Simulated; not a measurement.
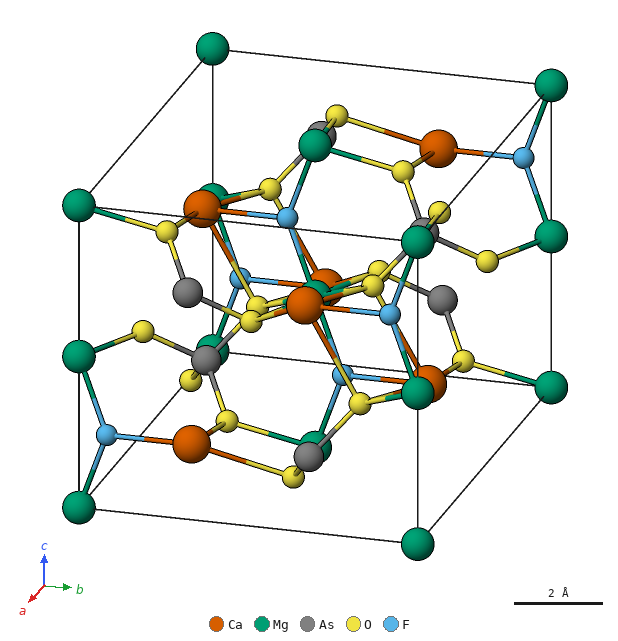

The crystal in a ball-and-stick representation, seen from a general direction. The edges of the conventional unit cell are marked.

Cell parameters: a = 6.688 Å, b = 8.944 Å, c = 7.045 Å, α = 90.00°, β = 113.15°, γ = 90.00°.

Bonds shown: As–O up to 2.15 Å, Ca–F up to 2.82 Å, Ca–O up to 3.06 Å, F–Mg up to 2.40 Å, Mg–O up to 2.64 Å (cut-off distances).

The composition is CaMgAsO$_{4}$F.

Q: State the lattice type.

A: Base-centred monoclinic.

Q: Describe the coordination of As.

A: Four O in a tetrahedral arrangement at about 1.7 Å.

Q: What does the coordination shell of Mg look like?

A: Four O and two F in a distorted octahedral arrangement (about 2.1 Å to O, 1.9 Å to F).

Q: How do the bonded atoms link up through the crystal?

A: The bonds build a three-dimensional framework.

The cell started as a structure as deposited in the Crystallography Open Database. The atoms were relaxed in a fixed cell with the program, DFT, r2SCAN, plane-wave PAW, scalar-relativistic.

The run behind this (16 atoms in its input) took 1.7 min of wall time on 4 threads of Arm Neoverse V1, with a peak memory of 1.5 GiB. Command: `dft run input.yaml --threads 4 --pin off --max-ram 8192MiB --backend cpu --events-out ev --progress --plain --runs-dir out`. The host was shared, and the program was a development build.
